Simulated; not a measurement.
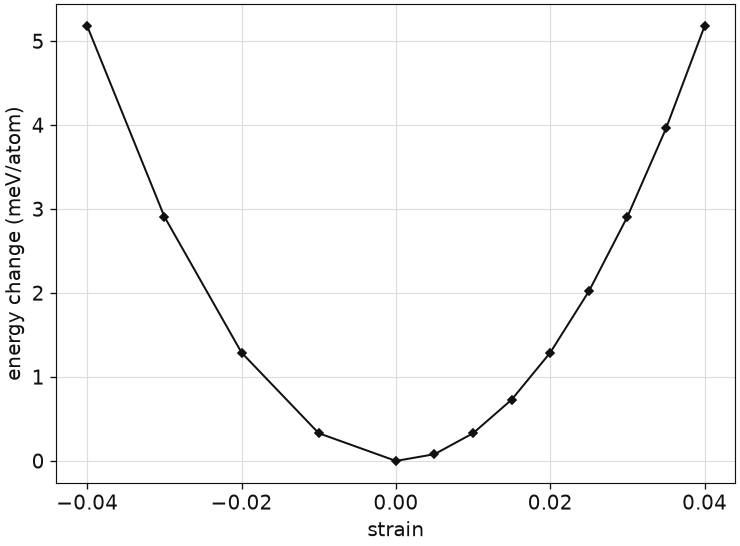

The picture above shows the energy change against strain.

How it was computed, with an electronic-structure code: homogeneous strain of a crystal along one Voigt pattern with engineering shear, fractional coordinates fixed, by plane-wave density functional theory with PAW datasets, free energies less that of the undisturbed cell, pressure positive in compression; scalar-relativistic. Level: PBE, no spin polarisation.

**For which of these solids was it computed?**
A. LiF, Fm-3m (No. 225), 8.2 Å³/atom, strain pattern [1, 0, 0, 0, 0, 0]
B. CdSe, P6_3mc (No. 186), 28.1 Å³/atom, strain pattern [0, 0, 0, 0, 0, 1]
C. Rb, Im-3m (No. 229), 88.4 Å³/atom, strain pattern [0, 0, 0, 1, 0, 0]

B, CdSe: energy change from 0.00 meV/atom to 5.18 meV/atom. The others give: Rb, energy change from 0.00 meV/atom to 0.22 meV/atom; LiF, energy change from 0 meV/atom to 156 meV/atom.

For CdSe, limits of the calculation: reference crystal is not relaxed.

For LiF, limits of the calculation: reference crystal is not relaxed.

For Rb, limits of the calculation: reference crystal is not relaxed.

Cost: 28 of the runs behind this (PBE single point) took 0.7 to 26 s of wall time each (median 13 s), on one thread of various Arm Neoverse processors. Launch command: `dft run input.yaml --threads 1 --pin off --max-ram 2560MiB --backend cpu --events-out ev --progress --plain --runs-dir out`. The hosts were shared, so the times are rough. The program was a development build.
